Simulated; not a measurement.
Geometry relaxation of ZrS$_{2}$ (part 2 of 2)

ZrS$_{2}$ (C2/m, 3 atoms in the cell); DFT PBEsol, scalar-relativistic, plane waves, PAW, no spin polarisation; cutoff 420 eV, 12×12×6 k-mesh, Gaussian smearing of 0.02 eV. The structure derives from a Materials Project entry. It belongs to a series of runs on one base structure; here: uniaxial strain along a, b, c and atoms relaxed: -3.0 %.

Geometry of the input (Å; fractional positions):
```
3.5186  0.0000  0.0000
-1.7593  3.1650  0.0000
0.0000  0.0000  5.9309
Zr 0.0000  0.0000  0.0000
S  0.6686  0.3374  0.7515
S  0.3314  0.6626  0.2485
```

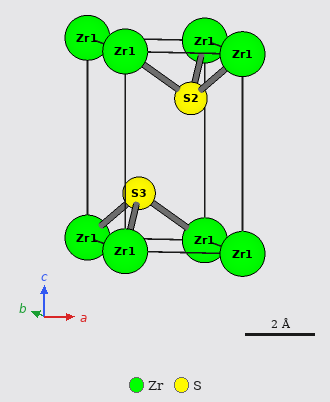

Figure 1. The geometry at step 2 of the log (ball-and-stick view of the cell of the calculation, seen slightly off an axis; atoms are numbered from 1 in the order of the input).

### Log, continued
```
Crystal: 3 atoms, lattice volume = 65.612 Å³
iter 1 solved again at ethr=6.51e-8 eV; its pass at ethr=3.10e-3 eV (dr2=1.56e-5 eV) is discarded
SCF iter   1: F=—  HF=-5903.130241 eV  |F-HF|=—  |Δ(HF+E_count)|=         —  Δρ=9.78e-5  dr2=1.51e-5  ethr=6.51e-8  ⟨swp⟩=2.0  Hψ=47010  notcnv=0
preconditioner: auto → Resta (q_TF=auto, 2.307 Å⁻¹)  ε∞=6.3  [insulator: Δε(μ)=0.471 eV  Ē_g=7.942 eV  σ=0.020 eV  W_gap=1.00  n_scr=22 (ndim 8)  ℏωp=18.3 eV  f_vac=0.011  D(μ)=0.00/eV (n_scr^D=0)  ε∞_Penn≈6.3]
SCF iter   2: F=—  HF=-5903.130301 eV  |F-HF|=—  |Δ(HF+E_count)|=   5.97e-5  Δρ=5.00e-5  dr2=2.84e-6  ethr=6.28e-8  ⟨swp⟩=2.5  Hψ=9218  notcnv=0
SCF iter   3: F=—  HF=-5903.130300 eV  |F-HF|=—  |Δ(HF+E_count)|=   5.87e-7  Δρ=1.48e-5  dr2=4.29e-7  ethr=1.18e-8  ⟨swp⟩=2.1  Hψ=9592  notcnv=0
SCF iter   4: F=—  HF=-5903.130300 eV  |F-HF|=—  |Δ(HF+E_count)|=   2.27e-7  Δρ=6.17e-6  dr2=3.84e-8  ethr=1.79e-9  ⟨swp⟩=2.2  Hψ=9202  notcnv=0
SCF iter   5: F=—  HF=-5903.130300 eV  |F-HF|=—  |Δ(HF+E_count)|=   2.21e-8  Δρ=1.55e-6  dr2=1.89e-9  ethr=1.60e-10  ⟨swp⟩=2.0  Hψ=10244  notcnv=0
SCF iter   6: F=-5903.130300 eV  HF=-5903.130300 eV  |F-HF|=7.46e-11  |Δ(HF+E_count)|=   2.25e-9  Δρ=2.43e-7  dr2=5.65e-11  ethr=3.48e-12  ⟨swp⟩=7.0  Hψ=35181  notcnv=0
SCF 4 converged in 6 iterations: F = -5903.130300 eV  dr2 = 5.65e-11
relax step   4: F+E_penalty+E_count = -5903.13030027 eV  Δ(F+E_penalty+E_count) = -1.615e-5 eV  max|allowed force component| = 1.391e-3 eV/Å  Δτ_max = 0.0018 Å  P = +1.354 GPa  Ω = 65.612 Å³  energy of the carried Pulay correction = +4.257e-5 eV  fix = [a, alpha, beta, gamma]  reactions: a +4.088 GPa; alpha +0.057, beta +0.024, gamma +0.074 GPa/rad  (6 SCF iters, dr2 threshold 8.36e-10 eV, accepted)
Crystal: 3 atoms, lattice volume = 65.589 Å³
iter 1 solved again at ethr=7.04e-9 eV; its pass at ethr=3.10e-3 eV (dr2=1.69e-6 eV) is discarded
SCF iter   1: F=—  HF=-5903.130241 eV  |F-HF|=—  |Δ(HF+E_count)|=         —  Δρ=2.84e-5  dr2=1.64e-6  ethr=7.04e-9  ⟨swp⟩=2.0  Hψ=47012  notcnv=0
preconditioner: auto → Resta (q_TF=auto, 2.307 Å⁻¹)  ε∞=6.3  [insulator: Δε(μ)=0.471 eV  Ē_g=7.943 eV  σ=0.020 eV  W_gap=1.00  n_scr=22 (ndim 8)  ℏωp=18.3 eV  f_vac=0.011  D(μ)=0.00/eV (n_scr^D=0)  ε∞_Penn≈6.3]
SCF iter   2: F=—  HF=-5903.130303 eV  |F-HF|=—  |Δ(HF+E_count)|=   6.18e-5  Δρ=1.35e-5  dr2=2.39e-7  ethr=6.84e-9  ⟨swp⟩=2.1  Hψ=8759  notcnv=0
SCF iter   3: F=—  HF=-5903.130303 eV  |F-HF|=—  |Δ(HF+E_count)|=   5.99e-8  Δρ=4.35e-6  dr2=4.22e-8  ethr=9.95e-10  ⟨swp⟩=2.1  Hψ=9420  notcnv=0
SCF iter   4: F=—  HF=-5903.130303 eV  |F-HF|=—  |Δ(HF+E_count)|=   3.65e-9  Δρ=1.87e-6  dr2=3.52e-9  ethr=1.76e-10  ⟨swp⟩=2.0  Hψ=9391  notcnv=0
SCF iter   5: F=-5903.130303 eV  HF=-5903.130303 eV  |F-HF|=1.31e-10  |Δ(HF+E_count)|=   2.05e-9  Δρ=4.61e-7  dr2=1.37e-10  ethr=2.88e-12  ⟨swp⟩=7.0  Hψ=35352  notcnv=0
SCF 5 converged in 5 iterations: F = -5903.130303 eV  dr2 = 1.37e-10
relax step   5: F+E_penalty+E_count = -5903.13030319 eV  Δ(F+E_penalty+E_count) = -2.923e-6 eV  max|allowed force component| = 5.265e-4 eV/Å  Δτ_max = 0.0003 Å  P = +1.368 GPa  Ω = 65.589 Å³  energy of the carried Pulay correction = +4.480e-5 eV  fix = [a, alpha, beta, gamma]  reactions: a +4.100 GPa; alpha +0.055, beta +0.025, gamma +0.070 GPa/rad  (5 SCF iters, dr2 threshold 6.92e-10 eV, accepted)
Initial wavefunctions: pseudopotential atomic-orbital guess (no wavefunctions were taken with the density)
iter 1 solved again at ethr=1.79e-7 eV; its pass at ethr=3.10e-3 eV (dr2=4.30e-5 eV) is discarded
SCF iter   1: F=—  HF=-5903.130199 eV  |F-HF|=—  |Δ(HF+E_count)|=         —  Δρ=5.47e-6  dr2=2.37e-9  ethr=1.79e-7  ⟨swp⟩=3.1  Hψ=56035  notcnv=0
eigensolver tolerance schedule: the retry pair's looser diagonalisation over-reported the residual by 18124.18 of it (diagonalisation noise at an unbounded share of the residual, at the tolerance the schedule requests for it); recorded, not acted on — ethr = c·dr2/N_el stays at c = 1.0e-1
preconditioner: auto → Resta (q_TF=auto, 2.307 Å⁻¹)  ε∞=6.3  [insulator: Δε(μ)=0.471 eV  Ē_g=7.944 eV  σ=0.020 eV  W_gap=1.00  n_scr=22 (ndim 8)  ℏωp=18.3 eV  f_vac=0.011  D(μ)=0.00/eV (n_scr^D=0)  ε∞_Penn≈6.3]
SCF iter   2: F=—  HF=-5903.130261 eV  |F-HF|=—  |Δ(HF+E_count)|=   6.18e-5  Δρ=2.94e-6  dr2=6.86e-10  ethr=9.88e-12  ⟨swp⟩=3.2  Hψ=16585  notcnv=0
SCF iter   3: F=—  HF=-5903.130261 eV  |F-HF|=—  |Δ(HF+E_count)|=   1.74e-9  Δρ=4.05e-7  dr2=6.64e-11  ethr=2.86e-12  ⟨swp⟩=2.9  Hψ=12770  notcnv=0
SCF iter   4: F=—  HF=-5903.130261 eV  |F-HF|=—  |Δ(HF+E_count)|=  3.27e-11  Δρ=1.17e-7  dr2=7.19e-12  ethr=1.00e-12  ⟨swp⟩=1.2  Hψ=7056  notcnv=0
SCF iter   5: F=-5903.130261 eV  HF=-5903.130261 eV  |F-HF|=1.82e-12  |Δ(HF+E_count)|=  4.55e-12  Δρ=5.73e-8  dr2=1.73e-12  ethr=1.00e-12  ⟨swp⟩=5.0  Hψ=27753  notcnv=0
SCF 6 converged in 5 iterations: F = -5903.130261 eV  dr2 = 1.73e-12
relax step   6: F+E_penalty+E_count = -5903.13026104 eV  Δ(F+E_penalty+E_count) = +4.215e-5 eV  max|allowed force component| = 5.518e-4 eV/Å  Δτ_max = 0.0000 Å  P = +1.368 GPa  Ω = 65.589 Å³  fix = [a, alpha, beta, gamma]  reactions: a +4.100 GPa; alpha +0.056, beta +0.025, gamma +0.070 GPa/rad  stress off target by 2.65e-3 GPa on what of the cell is left free  SCF on the basis re-selected at this cell (its energy is not comparable with the rows above)  (5 SCF iters)
basis re-selected at this cell: Δ(F+E_penalty+E_count) = +4.215e-5 eV, ΔP = -0.001 GPa vs the last step (what re-selecting the basis moved, of the pressure what is left beyond the Pulay correction that the steps carried, after the strain that the cell walked since its last selection, with what the two solves' SCF thresholds leave and, on support functions, any second-order correction that the steps lacked; it is no measure of the basis error at this ecutwfc). This SCF's stress stands 2.65e-3 GPa from its target on what of the cell is left free (relax.cell.stress_tol is 1.50e-2 GPa) and its largest allowed force component is 5.52e-4 eV/Å (relax.f_tol is 8.00e-3 eV/Å): within both
SCF converged after 5 iterations
Free energy (F): -5903.130261 eV
Harris-Foulkes:  -5903.130261 eV  (|F-HF|=1.82e-12)
Internal energy: -5903.130261 eV  (E = F + TS)
E sigma→0 (E₀):  -5903.130261 eV
Fermi energy:    7.820947 eV
--- Per-component energies (eV) ---
  E_band       = -155.197642
  E_kinetic    = 547.884991
  E_local      = -1283.254850  (includes V_loc(G=0)·N_el)
  E_nonlocal   = 136.809227
  E_hartree    = 450.348640
  E_xc         = -353.976006
  E_vxc        = -366.670327  (∫ρ·V_xc dr)
  E_paw        = -4067.803938  (= ΣΔE_a)
  E_vpaw       = -90.663970  (= ΣTr[D̂ρ^β])
  E_aug_tail   = 0.000025  (compensation charges beyond the density's cutoff)
  E_ewald      = -1333.427969
  E_core_change = 0.289619  (= ΣΔE_core)
  E_smearing   = -0.000000  (= −TS)
  E_closure    = 0.000000  (closes the sum)
  Σ components = -5903.130261   (vs F -5903.130261, Δ=0.00e0)
--- Forces (eV/Å), atoms counted from 1 ---
  atom   1  Zr     0.00000000     0.00000000     0.00000000
  atom   2  S     -0.00003006     0.00025826    -0.00055184
  atom   3  S      0.00003006    -0.00025826     0.00055184
  max |Σ_I F_I| component: 0.00e0 eV/Å
--- Stress (GPa, compression-positive) ---
        4.129524      -0.051699       0.001996
       -0.051699      -0.029343      -0.048683
        0.001996      -0.048683       0.002655
  P = ⅓ Tr σ = 1.3676 GPa (13.676 kbar)
--- Band table (eV; the first three rows and the last of 436) ---
  k-point 0: bands = ["-41.2486", "-19.3827", "-19.2049", "-19.1848", "-5.4115", "-3.8382", "2.7539", "4.6024", "4.8486", "7.3597", "7.4350", "7.5855", "8.8890", "9.2003", "9.6130", "12.3659"]
  k-point 1: bands = ["-41.2486", "-19.3829", "-19.2049", "-19.1848", "-5.3533", "-3.9369", "2.9667", "4.6119", "4.8594", "6.9413", "7.3284", "7.5449", "8.8827", "9.1919", "9.8264", "12.4626"]
  k-point 2: bands = ["-41.2486", "-19.3833", "-19.2048", "-19.1848", "-5.2091", "-4.1586", "3.5106", "4.6317", "4.8816", "6.0197", "7.2592", "7.4656", "8.8641", "9.1748", "10.0698", "12.6672"]
  k-point 435: bands = ["-41.2198", "-19.5420", "-19.3019", "-19.2777", "-4.3888", "-3.6417", "2.7410", "4.0666", "4.6929", "4.9622", "6.5163", "6.6698", "8.1787", "10.9114", "11.4936", "12.7724"]
--- Relaxed structure (5 steps of the walk, 5 accepted, 1 SCFs on fresh bases) ---
  F+E_penalty+E_count = -5903.13026104 eV   max|allowed force component| = 5.518e-4 eV/Å   (the final SCF, on the basis selected at the relaxed cell)
  cell:  # Å, volume = 65.5894 Å³
    - [3.5185504882724974, 0.0017558894238098052, 2.8122263548223012e-112]
    - [-1.7576958114727586, 3.1584023492381856, 9.238142761321894e-113]
    - [4.740322452479221e-112, 4.366123916147209e-112, 5.9004047228522545]
  atoms:
    - { symbol: Zr, position: [0.0, 0.0, 0.0] }
    - { symbol: S, position: [0.6694430570394412, 0.3392048168452524, 0.7501386335664457] }
    - { symbol: S, position: [0.3305569429605589, 0.6607951831547476, 0.24986136643355428] }
```

### Trajectory as extended XYZ (Å, eV, eV/Å), 6 frames, from step=1 to step=6
```
3
Lattice="3.5186 0.0000 0.0000 -1.7593 3.1650 0.0000 0.0000 0.0000 5.9309" Properties=species:S:1:pos:R:3:forces:R:3 step=1 energy=-5903.12970 pressure_GPa=1.18
Zr    0.0000    0.0000    0.0000    0.0000   0.0000   0.0000
S     1.7590    1.0678    4.4569    0.0022   0.0476   0.0075
S     0.0003    2.0972    1.4740   -0.0022  -0.0476  -0.0075
3
Lattice="3.5185 0.0025 0.0000 -1.7570 3.1555 0.0000 0.0000 0.0000 5.9146" Properties=species:S:1:pos:R:3:forces:R:3 step=2 energy=-5903.13024 pressure_GPa=1.39
Zr    0.0000    0.0000    0.0000    0.0000   0.0000   0.0000
S     1.7590    1.0728    4.4397    0.0021  -0.0075  -0.0019
S     0.0026    2.0853    1.4750   -0.0021   0.0075   0.0019
3
Lattice="3.5186 0.0016 0.0000 -1.7578 3.1589 0.0000 0.0000 0.0000 5.9078" Properties=species:S:1:pos:R:3:forces:R:3 step=3 energy=-5903.13028 pressure_GPa=1.35
Zr    0.0000    0.0000    0.0000    0.0000   0.0000   0.0000
S     1.7594    1.0732    4.4336   -0.0008  -0.0036  -0.0014
S     0.0014    2.0873    1.4742    0.0008   0.0036   0.0014
3
Lattice="3.5186 0.0017 0.0000 -1.7577 3.1585 0.0000 0.0000 0.0000 5.9023" Properties=species:S:1:pos:R:3:forces:R:3 step=4 energy=-5903.13030 pressure_GPa=1.35
Zr    0.0000    0.0000    0.0000    0.0000   0.0000   0.0000
S     1.7593    1.0725    4.4278   -0.0004   0.0005   0.0014
S     0.0015    2.0877    1.4744    0.0004  -0.0005  -0.0014
3
Lattice="3.5185 0.0018 0.0000 -1.7577 3.1584 0.0000 0.0000 0.0000 5.9004" Properties=species:S:1:pos:R:3:forces:R:3 step=5 energy=-5903.13030 pressure_GPa=1.37
Zr    0.0000    0.0000    0.0000    0.0000   0.0000   0.0000
S     1.7592    1.0725    4.4261    0.0000   0.0003  -0.0005
S     0.0016    2.0876    1.4743    0.0000  -0.0003   0.0005
3
Lattice="3.5185 0.0018 0.0000 -1.7577 3.1584 0.0000 0.0000 0.0000 5.9004" Properties=species:S:1:pos:R:3:forces:R:3 step=6 energy=-5903.13026 pressure_GPa=1.37
Zr    0.0000    0.0000    0.0000    0.0000   0.0000   0.0000
S     1.7592    1.0725    4.4261    0.0000   0.0003  -0.0006
S     0.0016    2.0876    1.4743    0.0000  -0.0003   0.0006
```

### Results in brief

```tsv
quantity	value
outcome	converged
space group (tolerance 0.01 Å)	C2/m (12)
electrons treated	24
free energy	−5903.1303 eV
Fermi energy	7.821 eV
gap on the k-point mesh	0.47 eV
pressure	1.37 GPa
final volume	65.59 Å³
largest force (length of the vector) at the end	0.001 eV/Å
final cell	a = 3.519 Å, b = 3.615 Å, c = 5.900 Å, α = 90.00°, β = 90.00°, γ = 119.07°
hardware	1 thread of Intel Xeon @ 2.50GHz (Skylake/Cascade Lake), 32 GiB of memory available, shared host
wall time	2.8 min
peak memory	0.74 GiB
```
